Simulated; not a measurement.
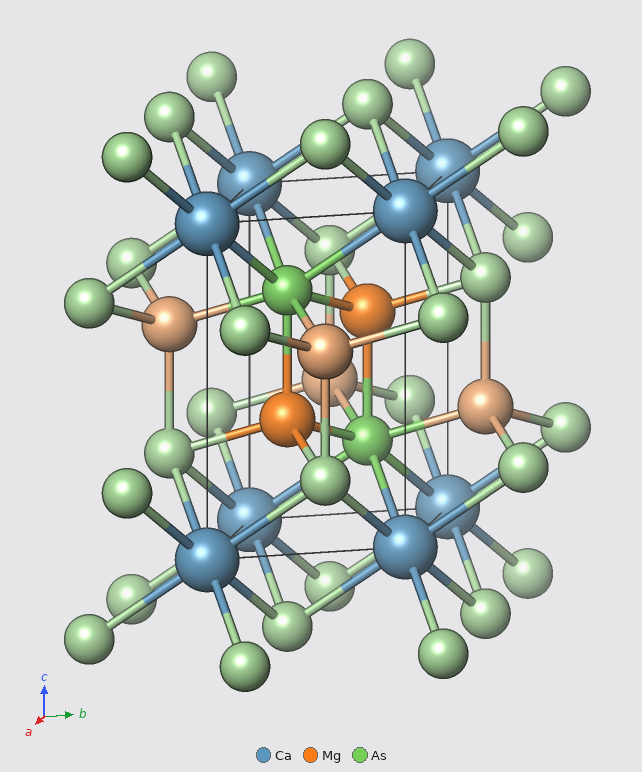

We look at a ball-and-stick model of the crystal slightly off an axis. The conventional unit cell is outlined; an atom on or near a face, edge or corner is repeated at each equivalent position. Every bond is drawn to its end, so some atoms lie outside the box, in fainter colours. Cell: a = 4.36 Å, b = 4.36 Å, c = 7.16 Å, α = 90.00°, β = 90.00°, γ = 120.00°.

Note that this is a structure as deposited in the Crystallography Open Database, scaled to 101.2 % of the listed volume, and that it hasn't been relaxed. An electronic-structure calculation with the program was run on it.

Q: Characterise what is shown.

A: The material is CaMg₂As₂. The symmetry is that of P-3m1 (No. 164), on a primitive hexagonal lattice. Type of structure: CaAl₂Si₂ type. Atoms per cell: 5 (1 Ca, 2 Mg, 2 As). Ca is linked to six As in an octahedral arrangement at about 3.1 Å. Each Mg has four As in a tetrahedral arrangement at about 2.6 to 2.7 Å. Each As atom has four Mg and three Ca (about 2.6 to 2.7 Å to Mg, 3.1 Å to Ca) around it. With all bonds counted the structure is a three-dimensional framework. Leaving out the bonds to Ca, what remains is MgAs layers parallel to (001).

Calculation details: unnamed code, DFT, PAW plane waves, PBE; a basis cut at 420 eV, k-points about 0.24 Å⁻¹ apart, cold smearing of 0.032 eV, no spin polarisation.

Q: Classify it as metallic or gapped, with the value.

A: A semiconductor at this level, with a gap of 1.34 eV on the k-mesh.

Q: What does a Bader analysis give?

A: Ca +1.40 e; Mg +1.53 e; As -2.23 e.

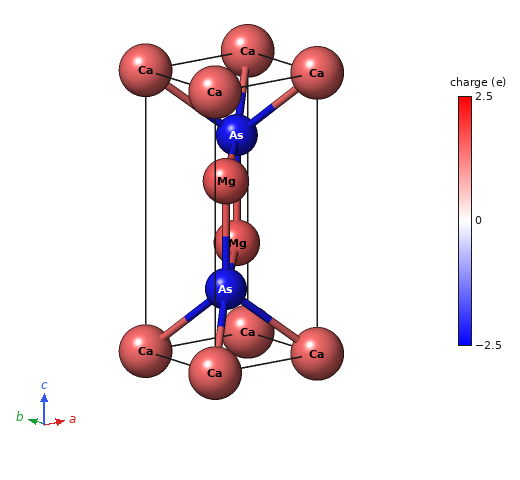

The atoms coloured by those charges. The run's cell of 5 atoms is drawn, so axes and origin can differ from the first picture.

Q: Can this geometry be taken as optimised?

A: No. The largest force is 0.09 eV/Å, on As. The pressure is 0.5 GPa, so the cell would expand.

Run time: the run behind this (5 atoms in its input) took 66 s of wall time on one thread (processor not recorded). The program was a development build.
